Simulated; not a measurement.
System: FeAgO₂, space group P6_3/mmc, 8 atoms in the cell, FeAgO2 type.

Space group P6_3/mmc (No. 194). a = 3.039 Å, b = 3.039 Å, c = 12.395 Å, α = 90.00°, β = 90.00°, γ = 120.00°
| atom | site | symmetry | x | y | z |
| --- | --- | --- | --- | --- | --- |
| Fe | 2a | -3m. | 0.0000 | 0.0000 | 0.0000 |
| Ag | 2c | -6m2 | 0.3333 | 0.6667 | 0.2500 |
| O | 4f | 3m. | 0.3333 | 0.6667 | 0.0833 |

Computed with an electronic-structure code: DFT PBE+U+J, scalar-relativistic, plane waves, PAW, U = 3 eV, J = 0.7 eV on Fe d, spin-polarised, 7×7×2 k mesh.

How will the Fe d shell be filled?

Counting eigenvalues over 0.6 as filled, Fe (atom A) has 5 filled d states (d⁵), 5 up and 0 down, high spin; the eigenvalues sum to 5.9; Fe (atom B) has 5 filled d states (d⁵), 0 up and 5 down, high spin; the eigenvalues sum to 5.9. The small eigenvalues come from mixing with neighbours' orbitals.

Start of the run: from atoms, symmetry kept, no search. Such runs often end in metastable states, so this need not be the lowest one. The cell is at 6 GPa in this functional.

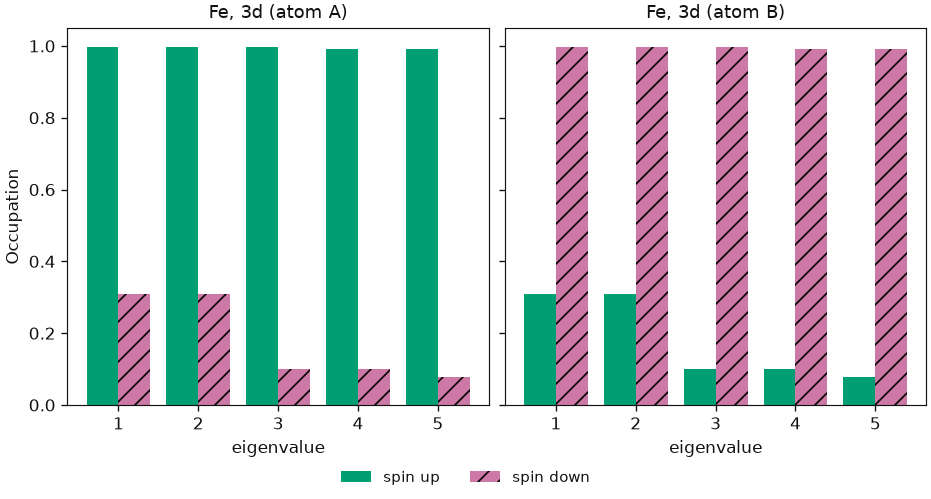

Eigenvalues of the local occupation matrix of the d shell, one panel for each unlike atom (Löwdin-orthogonalised atomic projectors).

The run behind this (8 atoms in its input) took 6.5 s on 4 threads of Arm Neoverse V1, with a peak memory of 0.62 GiB. The command was `dft run input.yaml --threads 4 --pin off --max-ram 6144MiB --backend cpu --events-out ev --progress --plain --runs-dir out`. The host was shared, and the program was a development build.
